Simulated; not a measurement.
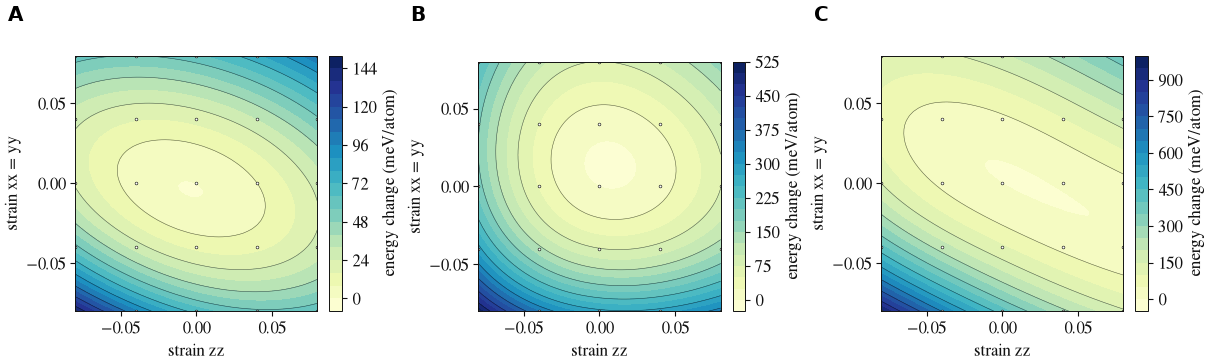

Each panel shows the map of the energy change over strain zz and strain xx = yy for one of these solids: GaIr, Pm-3m (No. 221), 13.6 Å³/atom; Na₂S, Fm-3m (No. 225), 23.2 Å³/atom; SnF₄, I4/mmm (No. 139), 13.0 Å³/atom.

How it was computed, with an electronic-structure code: biaxial strain in the xy plane and strain along z of a crystal, fractional coordinates fixed, by plane-wave density functional theory with PAW datasets, free energies less that of the undisturbed cell, pressure positive in compression. Level: PBEsol, no spin polarisation.

**Which panel belongs to which solid?**

A is Na₂S (energy change from 0 meV/atom to 145 meV/atom); B is SnF₄ (energy change from 0 meV/atom to 517 meV/atom); C is GaIr (energy change from 0 meV/atom to 956 meV/atom).

For GaIr, limits of the calculation: reference crystal is not relaxed.

For Na₂S, limits of the calculation: reference crystal is not relaxed.

For SnF₄, limits of the calculation: reference crystal is not relaxed.

Cost: 75 of the runs behind this (PBEsol single point; inputs of 2 to 5 atoms) needed 1.1 to 15 s of wall time each (median 5.1 s), on one thread of Arm Neoverse V1 or Arm Neoverse V2. The hosts were shared, so the times are rough. The program was a development build.
